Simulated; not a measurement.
System: ZrSi, space group Cmcm (No. 63).

The given structure:
```cif
data_structure
_symmetry_space_group_name_H-M 'P 1'
_symmetry_Int_Tables_number 1
_cell_length_a 5.3036
_cell_length_b 5.3036
_cell_length_c 3.7480
_cell_angle_alpha 90.000
_cell_angle_beta 90.000
_cell_angle_gamma 138.431
_cell_volume 69.95
loop_
_atom_site_label
_atom_site_type_symbol
_atom_site_fract_x
_atom_site_fract_y
_atom_site_fract_z
_atom_site_occupancy
Zr1 Zr 0.35440 0.64560 0.25000 1
Zr2 Zr 0.64560 0.35440 0.75000 1
Si1 Si 0.07760 0.92240 0.25000 1
Si2 Si 0.92240 0.07760 0.75000 1
```

How it was computed, with an electronic-structure code: volume and cell lengths of one structure relaxed by several density functionals; plane waves with PAW datasets, Γ-centred k mesh. All runs: no spin polarisation.

- occupations: Gaussian
- smearing width: 0.1 eV

The space group named is that of the starting cell.

What does the calculation give for the volume by functional? The cases: PBE; PBE+D3(BJ); PBEsol.

PBE+D3(BJ) gives 17.119 Å³/atom, PBEsol 17.239 Å³/atom and PBE 17.705 Å³/atom.

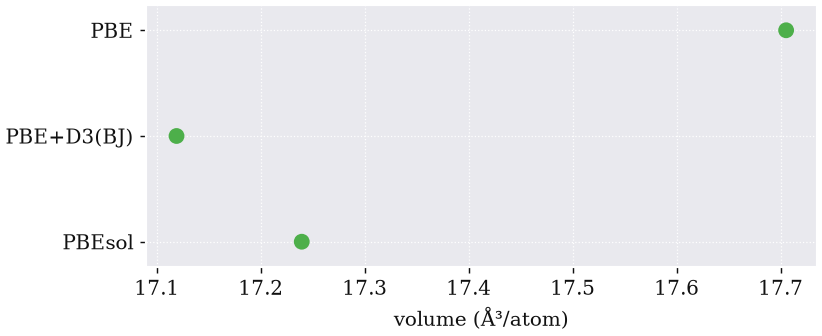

Timing: 3 of the runs behind this (inputs of 4 atoms) took 2 to 3.1 min of wall time each, on one thread of Intel Xeon Platinum 8259CL (Skylake/Cascade Lake) or Intel Xeon Platinum 8488C (Sapphire Rapids). The hosts were shared with other jobs. The program was a development build.
